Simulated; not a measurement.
**Al₆P₆H (cell charge +1, with a compensating background) (cell with a defect): density, localisation and related maps**

Input file:

```
crystal:
  lattice:
    - [-5.5065207324, -2.7532603662, 2.7532603662]
    - [-2.7532603662, 2.7532603662, 5.5065207324]
    - [-5.5065207324, 2.7532603662, -2.7532603662]
  atoms:
    - { symbol: Al, position: [0.1666666667, 0.6666666667, 0.5] }
    - { symbol: Al, position: [0.6666666667, 0.6666666667, 0.0] }
    - { symbol: Al, position: [0.5, 0.0, 0.5] }
    - { symbol: Al, position: [0.0, 0.0, 0.0] }
    - { symbol: Al, position: [0.3333333333, 0.3333333333, 0.0] }
    - { symbol: Al, position: [0.8333333333, 0.3333333333, 0.5] }
    - { symbol: P, position: [0.125, 1.0, 0.625] }
    - { symbol: P, position: [0.625, 1.0, 0.125] }
    - { symbol: P, position: [0.4583333333, 0.3333333333, 0.625] }
    - { symbol: P, position: [0.9583333333, 0.3333333333, 0.125] }
    - { symbol: P, position: [0.2916666667, 0.6666666667, 0.125] }
    - { symbol: P, position: [0.7916666667, 0.6666666667, 0.625] }
    - { symbol: H, position: [0.6458573956, 0.2777502781, 0.0069547568] }
total_charge: 1
basis:
  ecutwfc: 420
kpoints:
  mp_grid: { grid: [4, 4, 4] }
hamiltonian:
  xc: pbe
  pseudopotentials: { kind: paw, paw: { folder: soft_1 } }
scf:
  occupations: { method: gaussian, width: 0.05 }
output:
  forces: true
  stress: true
  eigenvalues: true
  write_density: true
  write_potential: true
  elf: true
  volumetric_format: npy
```

Launched as:

```sh
dft run input.yaml --threads 4 --pin off --max-ram 8192MiB --backend cpu --events-out ev --progress --plain --runs-dir out
```

Not relaxed (largest force 1.4 eV/Å); PAW files of the earlier set (soft_1).

Level of theory: DFT PBE, scalar-relativistic, plane waves, PAW.

The density is the valence pseudo-density of a PAW calculation; it isn't the true density close to the nuclei.

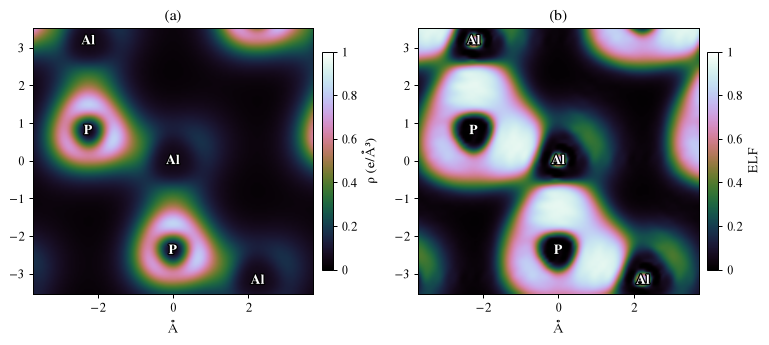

Figure 1. (a) valence electron density; (b) electron localisation function on the (010) plane of the calculation cell.

Describe what can be read from this map.

The section cuts through Al and P sites.
Al–P (2.38 Å): ρ is about 0.5 e/Å³ halfway; the ELF peaks at about 0.95 between the atoms; a covalent bond.
Between the atoms the lowest density in this plane is 0.02 e/Å³.

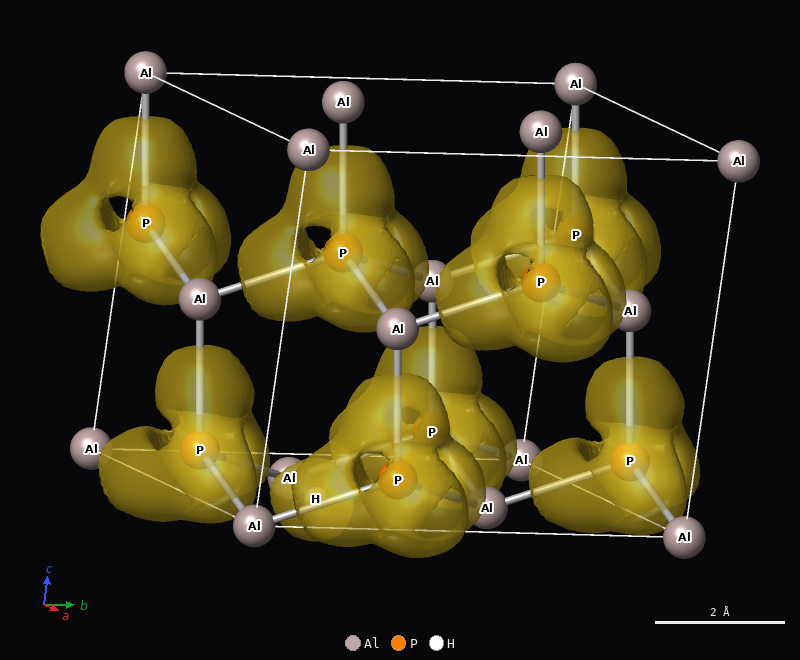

Figure 2. Isosurface of the electron localisation function at 0.75 (yellow), seen slightly off an axis. Only the valence region is drawn (cores and ρ < 0.01 e/Å³ removed). Sticks mark near contacts.

Identify the bonds, lone pairs and shells in this picture.

At this value the surface marks out one region around a hydrogen nucleus and six regions on P in which the atom's valence shell and bonds are merged, counted in one cell of 13 atoms. Regions shared between cells count once. Along the contacts the grid gives the following. Al–H (1.96 Å): the ELF climbs to about 1 towards the hydrogen.

Time and hardware: the PBE single point behind this (13 atoms in its input) took 18 s (wall time) on 4 threads of Arm Neoverse N1, with a peak memory of 0.65 GiB. The host was shared, so the time is rough. The program was a development build.
